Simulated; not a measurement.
# Al$_{2}$O$_{3}$: 5 runs along one coordinate

System: Al$_{2}$O$_{3}$ (P-6m2, 5 atoms in the cell).
Method: DFT r2SCAN, scalar-relativistic, plane waves, PAW, no spin polarisation.

The 5 runs differ only in the geometry, by a strain of the cell at fixed fractional positions. Against run 3, the strain is εzz = η. The structure derives from a Materials Project entry.

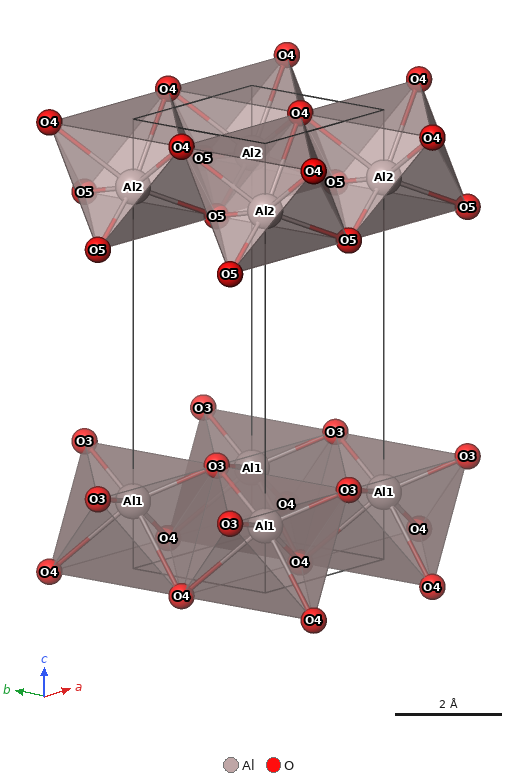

Figure 1. The structure of run 3 (polyhedral view of the cell of the calculation, seen at an oblique angle; polyhedra are completed across the faces of the cell; atoms are numbered from 1 in the order of the input).

### Input of run 3
```yaml
crystal:
  lattice:
    - [2.7689519504, 0.0, 0.0]
    - [-1.3844759752, 2.3979827309, 0.0]
    - [0.0, 0.0, 9.33675446]
  atoms:
    - { symbol: Al, position: [0.0, 0.0, 0.14999233] }
    - { symbol: Al, position: [0.0, 0.0, 0.85000767] }
    - { symbol: O, position: [0.3333333333, 0.6666666667, 0.22231692] }
    - { symbol: O, position: [0.6666666667, 0.3333333333, 0.0] }
    - { symbol: O, position: [0.3333333333, 0.6666666667, 0.77768308] }
basis:
  ecutwfc: 500
kpoints:
  mp_grid: { grid: [12, 12, 4] }
hamiltonian:
  xc: r2scan
scf:
  occupations: { method: gaussian, width: 0.05 }
output:
  forces: true
  stress: true
  eigenvalues: true
```

Command:
```bash
dft run input.yaml --threads 1 --pin off --max-ram 2560MiB --backend cpu --events-out ev --progress --plain --runs-dir out
```

Lattice vectors (Å) and fractional positions of run 3:
```
   2.768952    0.000000    0.000000
  -1.384476    2.397983    0.000000
   0.000000    0.000000    9.336754
Al  0.000000  0.000000  0.149992
Al  0.000000  0.000000  0.850008
O   0.333333  0.666667  0.222317
O   0.666667  0.333333  0.000000
O   0.333333  0.666667  0.777683
```

Run 4 differs from it as follows:
```diff
-    - [0.0, 0.0, 9.33675446]
+    - [0.0, 0.0, 9.7102246384]
```

### Results, with one run withheld

```csv
run,strain parameter η (%),"free energy per atom, from the lowest run given (meV)",pressure (GPa),gap on the mesh (eV)
1,−8.0000,72.16,24.27,6.64
2,−4.0000,17.60,17.23,6.77
3,0.0000,0.00,11.42,6.80
4,4.0000,?,?,?
5,8.0000,56.16,2.65,5.86
```

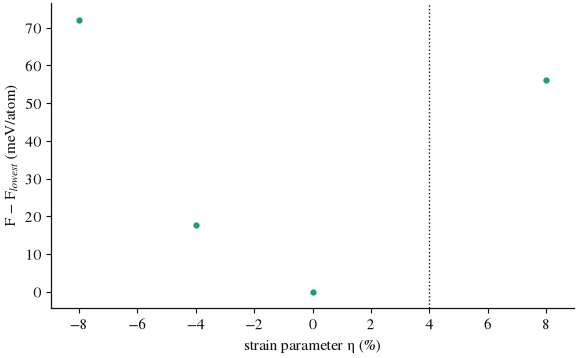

Figure 2. Free energy per atom of the runs given; the dotted line marks run 4.

What should run 4 give?

A quadratic polynomial in the coordinate, fitted to the 4 runs given, misses them by at most 1.42 meV per atom. With x = η + 1.0000, it reads F = 0.90727 − 2.9884 x + 1.0164 x² (meV per atom). At run 4 it gives 11.38 meV per atom, and the run itself gives 14.30. The fit has its minimum at η = 0.4701 %. The gap on the mesh lies between 5.86 eV (run 5) and 6.80 eV (run 3); run 4 has 6.50 eV. These are gaps of this functional on this mesh, which can miss the band edges; they aren't the measured gap.

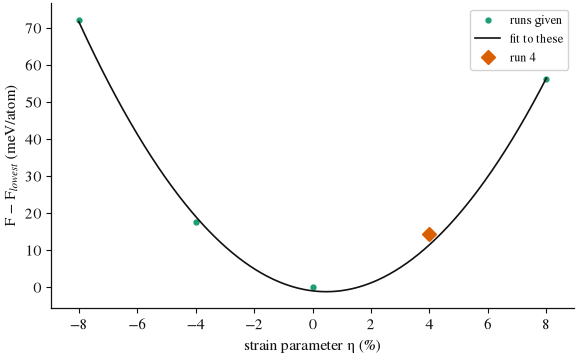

Figure 3. The fit and the withheld run.

### Output, shortened to warnings, some set-up lines, iterations and results (run 4)
```
Basis set: ecut = 500 eV, 1631 PW (Γ), exchange–correlation on 96×96×288 points (64 copies of the dense FFT grid, shifted against one another)
Symmetry: 12 space group operations
k-points: 57 of 576 (time reversal used)
Initial density: superposition of atomic densities (neutral atoms: chi_scale 0, normalization atom), corrected by the library's trained network
[...]
SCF iter   1: F=—  HF=-2793.526061 eV  |F-HF|=—  |Δ(HF+E_count)|=         —  Δρ=6.83e-3  dr2=4.47e-2  dr2_τ=3.46e-1  ethr=1.77e-3  ⟨swp⟩=8.2  Hψ=6918  notcnv=0
SCF iter   2: F=—  HF=-2793.765613 eV  |F-HF|=—  |Δ(HF+E_count)|=   2.40e-1  Δρ=4.97e-3  dr2=8.39e-3  dr2_τ=1.20e-3  ethr=1.86e-4  ⟨swp⟩=3.1  Hψ=2561  notcnv=0  defer=57
SCF iter   3: F=—  HF=-2793.766140 eV  |F-HF|=—  |Δ(HF+E_count)|=   5.27e-4  Δρ=2.51e-3  dr2=2.64e-3  dr2_τ=3.60e-4  ethr=3.50e-5  ⟨swp⟩=3.3  Hψ=2158  notcnv=0
SCF iter   4: F=—  HF=-2793.766843 eV  |F-HF|=—  |Δ(HF+E_count)|=   7.03e-4  Δρ=8.34e-4  dr2=3.73e-4  dr2_τ=7.05e-5  ethr=1.10e-5  ⟨swp⟩=3.7  Hψ=2268  notcnv=0
SCF iter   5: F=—  HF=-2793.766852 eV  |F-HF|=—  |Δ(HF+E_count)|=   8.34e-6  Δρ=1.53e-4  dr2=7.14e-6  dr2_τ=7.06e-7  ethr=1.55e-6  ⟨swp⟩=2.4  Hψ=1725  notcnv=0
SCF iter   6: F=—  HF=-2793.766859 eV  |F-HF|=—  |Δ(HF+E_count)|=   7.81e-6  Δρ=8.45e-5  dr2=4.15e-6  dr2_τ=3.29e-7  ethr=2.97e-8  ⟨swp⟩=3.3  Hψ=2061  notcnv=0
SCF iter   7: F=—  HF=-2793.766859 eV  |F-HF|=—  |Δ(HF+E_count)|=   5.13e-7  Δρ=3.64e-5  dr2=7.84e-7  dr2_τ=2.74e-8  ethr=1.73e-8  ⟨swp⟩=2.1  Hψ=1475  notcnv=0
SCF iter   8: F=-2793.766859 eV  HF=-2793.766859 eV  |F-HF|=1.39e-10  |Δ(HF+E_count)|=   1.88e-8  Δρ=3.44e-6  dr2=5.62e-9  dr2_τ=4.78e-10  ethr=4.17e-10  ⟨swp⟩=6.7  Hψ=5685  …
SCF 1 converged in 8 iterations: F = -2793.766859 eV  dr2 = 5.62e-9
SCF converged after 8 iterations
Free energy (F): -2793.766859 eV
Harris-Foulkes:  -2793.766859 eV  (|F-HF|=1.39e-10)
Internal energy: -2793.766859 eV  (E = F + TS)
E sigma→0 (E₀):  -2793.766859 eV
Fermi energy:    4.909471 eV
--- Per-component energies (eV) ---
  E_band       = -116.022741
  E_kinetic    = 596.317935
  E_local      = -2797.272432  (includes V_loc(G=0)·N_el)
  E_nonlocal   = 160.709154
  E_hartree    = 1205.222709
  E_xc         = -300.396644
  E_vxc        = -389.629583  (∫ρ·V_xc dr)
  E_paw        = -1428.772436  (= ΣΔE_a)
  E_vpaw       = -120.778206  (= ΣTr[D̂ρ^β])
  E_aug_tail   = 0.003166  (compensation charges beyond the density's cutoff)
  E_vtau       = 24.181116  (kinetic-family band-sum trace: ∫τ·v_τ [+ j·A + Jᵃ·Aᵃ] dr)
  E_ewald      = -229.362272
  E_core_change = -0.216039  (= ΣΔE_core)
  E_smearing   = -0.000000  (= −TS)
  E_closure    = 0.000000  (closes the sum)
  Σ components = -2793.766859   (vs F -2793.766859, Δ=0.00e0)
--- Forces (eV/Å), atoms counted from 1 ---
  atom   1  Al     0.00000000     0.00000000    -1.28550515
  atom   2  Al     0.00000000     0.00000000     1.28550515
  atom   3  O      0.00000000    -0.00000000     0.00339441
  atom   4  O      0.00000000     0.00000000     0.00000000
  atom   5  O      0.00000000    -0.00000000    -0.00339441
  max |Σ_I F_I| component: 4.63e-16 eV/Å
--- Stress (GPa, compression-positive) ---
       14.564292      -0.000000       0.000000
       -0.000000      14.564292       0.000000
        0.000000       0.000000      -9.290521
  P = ⅓ Tr σ = 6.6127 GPa (66.127 kbar)
```

Cost: 5 timed runs behind this (r2SCAN single point; inputs of 5 atoms) took 13 to 17 s of wall time each (median 15 s), on one thread of virtual AMD Turin (Zen 5). The hosts were shared, and the program was a development build.
